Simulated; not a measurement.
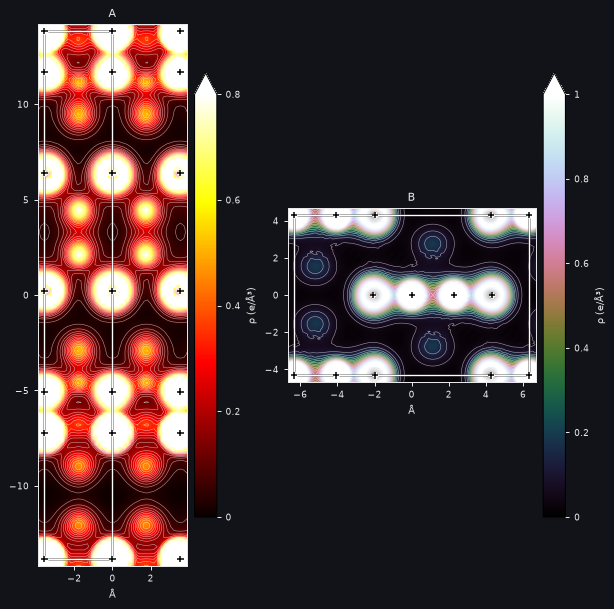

The valence pseudo-density of 2 systems, each on a plane through atoms (crosses mark nuclei in the plane).

Computed with an electronic-structure code, DFT, r2SCAN+rVV10, plane waves, PAW.

System 1: HfNCl, the (100) plane of the conventional cell. Space group R-3m; a cell that goes back to a database of computed crystals (as listed there, or changed since), not necessarily the ambient phase; started from the database structure prototype, which need not be the ambient phase.

```yaml
crystal:
  lattice:
    - [3.56549, 0.00000, 0.00000]
    - [-1.78275, 3.08781, 0.00000]
    - [0.00000, 0.00000, 27.67209]
  atoms:
    - { symbol: Hf, position: [0.66667, 0.33333, 0.21372] }
    - { symbol: Hf, position: [0.33333, 0.66667, 0.54705] }
    - { symbol: Hf, position: [0.00000, 0.00000, 0.88038] }
    - { symbol: Hf, position: [0.00000, 0.00000, 0.11962] }
    - { symbol: Hf, position: [0.66667, 0.33333, 0.45295] }
    - { symbol: Hf, position: [0.33333, 0.66667, 0.78628] }
    - { symbol: N, position: [0.66667, 0.33333, 0.13578] }
    - { symbol: N, position: [0.33333, 0.66667, 0.46911] }
    - { symbol: N, position: [0.00000, 0.00000, 0.80245] }
    - { symbol: N, position: [0.00000, 0.00000, 0.19755] }
    - { symbol: N, position: [0.66667, 0.33333, 0.53089] }
    - { symbol: N, position: [0.33333, 0.66667, 0.86422] }
    - { symbol: Cl, position: [0.33333, 0.66667, 0.27884] }
    - { symbol: Cl, position: [0.00000, 0.00000, 0.61218] }
    - { symbol: Cl, position: [0.66667, 0.33333, 0.94551] }
    - { symbol: Cl, position: [0.33333, 0.66667, 0.05449] }
    - { symbol: Cl, position: [0.00000, 0.00000, 0.38782] }
    - { symbol: Cl, position: [0.66667, 0.33333, 0.72116] }
```

System 2: Ga₂S₃, the (11̄0) plane of the conventional cell. Space group I4/mmm; a cell that goes back to a database of computed crystals (as listed there, or changed since), not necessarily the ambient phase; started from the K2Ga3-139 prototype, which need not be the ambient phase.

```yaml
crystal:
  lattice:
    - [6.11650, 0.00000, 0.00000]
    - [0.00000, 6.11650, 0.00000]
    - [0.00000, 0.00000, 12.66869]
  atoms:
    - { symbol: Ga, position: [0.00000, 0.00000, 0.41031] }
    - { symbol: Ga, position: [0.50000, 0.50000, 0.91031] }
    - { symbol: Ga, position: [0.00000, 0.50000, 0.25000] }
    - { symbol: Ga, position: [0.50000, 0.00000, 0.75000] }
    - { symbol: Ga, position: [0.00000, 0.00000, 0.58969] }
    - { symbol: Ga, position: [0.50000, 0.50000, 0.08969] }
    - { symbol: Ga, position: [0.50000, 0.00000, 0.25000] }
    - { symbol: Ga, position: [0.00000, 0.50000, 0.75000] }
    - { symbol: S, position: [0.00000, 0.33511, 0.00000] }
    - { symbol: S, position: [0.50000, 0.83511, 0.50000] }
    - { symbol: S, position: [0.00000, 0.00000, 0.24697] }
    - { symbol: S, position: [0.50000, 0.50000, 0.74697] }
    - { symbol: S, position: [0.33511, 0.00000, 0.00000] }
    - { symbol: S, position: [0.83511, 0.50000, 0.50000] }
    - { symbol: S, position: [0.00000, 0.66489, 0.00000] }
    - { symbol: S, position: [0.50000, 0.16489, 0.50000] }
    - { symbol: S, position: [0.00000, 0.00000, 0.75303] }
    - { symbol: S, position: [0.50000, 0.50000, 0.25303] }
    - { symbol: S, position: [0.66489, 0.00000, 0.00000] }
    - { symbol: S, position: [0.16489, 0.50000, 0.50000] }
```

> Match each panel to its system.

Panel A is system 1, HfNCl: the plane holds Hf, N and Cl. Hf–N (2.16 Å): ρ at the midpoint is about 0.72 e/Å³. Panel B is system 2, Ga₂S₃: the plane holds Ga and S. Ga–S (2.07 Å): the density is about 0.86 e/Å³ at the midpoint.

Wall time of the runs: r2SCAN+rVV10 single point (6 atoms), 94 s on 2 threads of Arm Neoverse N1; r2SCAN+rVV10 relaxation (10 atoms), 1.8 min on 4 threads of Arm Neoverse V1. Launch command of the longer: `dft run input.yaml --threads 4 --pin off --max-ram 4608MiB --backend cpu --events-out ev --progress --plain --runs-dir out`. Each time covers all that its run computed. The hosts were shared with other jobs. The program was a development build.
